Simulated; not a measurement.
Structure data:

```cif
data_structure
_symmetry_space_group_name_H-M 'P 1'
_symmetry_Int_Tables_number 1
_cell_length_a 6.8759
_cell_length_b 7.0117
_cell_length_c 7.0126
_cell_angle_alpha 90.000
_cell_angle_beta 90.000
_cell_angle_gamma 90.000
_cell_volume 338.09
loop_
_atom_site_label
_atom_site_type_symbol
_atom_site_fract_x
_atom_site_fract_y
_atom_site_fract_z
_atom_site_occupancy
Si1 Si 0.75069 0.74359 0.69514 1
Si2 Si 0.00766 0.55508 0.99558 1
Si3 Si 0.49234 0.44492 0.49558 1
Si4 Si 0.25069 0.75641 0.30486 1
Si5 Si 0.74931 0.25641 0.19514 1
Si6 Si 0.99234 0.05508 0.50442 1
Si7 Si 0.24931 0.24359 0.80486 1
Si8 Si 0.50766 0.94492 0.00442 1
O1 O 0.05868 0.18004 0.68630 1
O2 O 0.94132 0.68004 0.81370 1
O3 O 0.57535 0.80375 0.83568 1
O4 O 0.68967 0.07914 0.06047 1
O5 O 0.07535 0.69625 0.16432 1
O6 O 0.18967 0.42086 0.93953 1
O7 O 0.17688 0.93034 0.43622 1
O8 O 0.67688 0.56966 0.56378 1
O9 O 0.44132 0.81996 0.18630 1
O10 O 0.92465 0.19625 0.33568 1
O11 O 0.31033 0.57914 0.43953 1
O12 O 0.55868 0.31996 0.31370 1
O13 O 0.32312 0.06966 0.93622 1
O14 O 0.81033 0.92086 0.56047 1
O15 O 0.82312 0.43034 0.06378 1
O16 O 0.42465 0.30375 0.66432 1
```

Question: Summarise the structure in words.

Answer: This is SiO₂. The atoms follow space group P2_12_12_1 (No. 19); the Bravais lattice is primitive orthorhombic. The cell has 24 atoms, namely 8 Si, 16 O. The polyhedra are SiO4 tetrahedra; they share corners. Si is linked to four O in a tetrahedral arrangement at 1.61 Å. About every O there are two Si in a bent arrangement at 1.61 Å. The bonds build a three-dimensional framework.

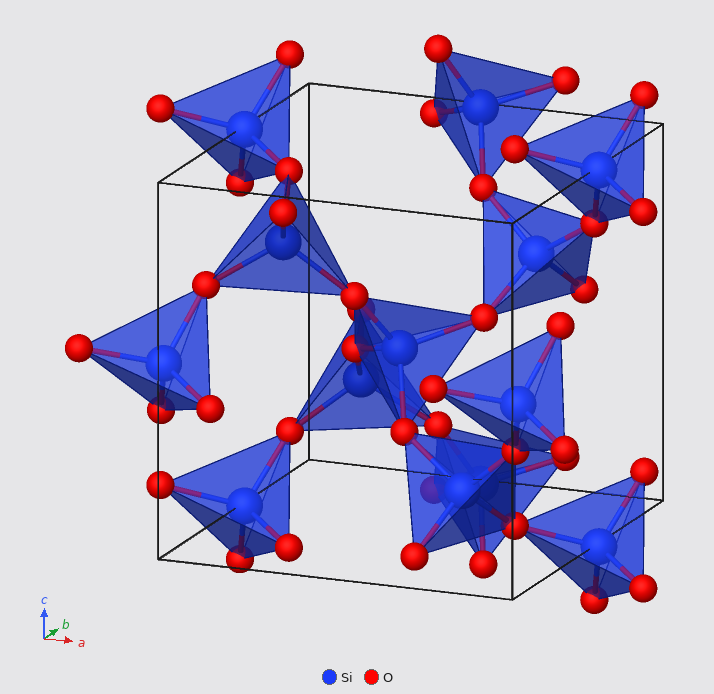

The image is a polyhedral drawing of a crystal, viewed slightly off an axis. The frame is the conventional unit cell; atoms at its boundary are shown with their periodic copies. A few atoms beyond the faces are included.

The initial geometry was a structure listed in the Materials Project. Earlier steps of the study may have refined or changed the cell and positions. A calculation with the program used it as input.

Timing: the run behind this (24 atoms in its input) took 4.4 min of wall time on one thread of Arm Neoverse V1. Command: `dft run input.yaml --threads 1 --pin off --max-ram 2560MiB --backend cpu --events-out ev --progress --plain --runs-dir out`. The host was shared with other jobs. The program was a development build.
